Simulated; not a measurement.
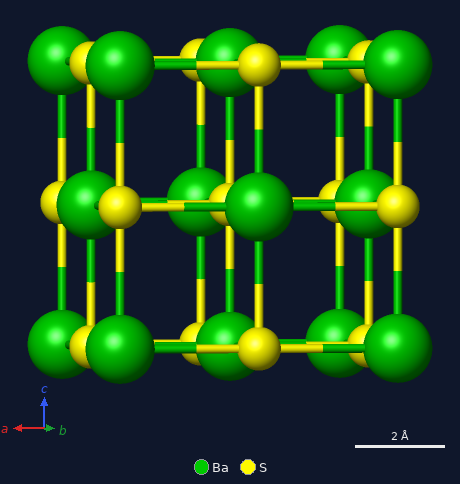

The starting point is a symmetric starting cell of BaS. The picture is a ball-and-stick view of the conventional cell (4 times the calculation's cell), seen from a free direction. Lengths and directions refer to the drawn axes.

All numbers below come from an electronic-structure code, DFT PBE, scalar-relativistic, plane waves, PAW. (plane-wave cutoff 420 eV; k-point mesh 8 × 8 × 8; occupations gaussian; smearing width 0.02 eV; no spin polarisation)

The variant: All lengths are scaled by −0.6 % (volume −1.7 %), the atoms keeping their fractional coordinates. No relaxation follows. The starting cell wasn't computed here and needn't be at equilibrium, so the pressure needn't be due to the change alone.

**What does the calculation give for the changed structure?**

Some distances before and after: Ba–S 3.194 → 3.175 Å. The space group stays Fm-3m (No. 225). The pressure is 1.7 GPa (not all of it need come from the change, since the unchanged cell can be under pressure at this level too). All forces vanish by symmetry.

Timing: the PBE single point behind this (2 atoms in its input) took 2.4 s on one thread (processor not recorded). The command was `dft run input.yaml --threads 1 --pin off --max-ram 1331MiB --backend cpu --events-out ev --progress --plain --runs-dir out`. The program was a development build.
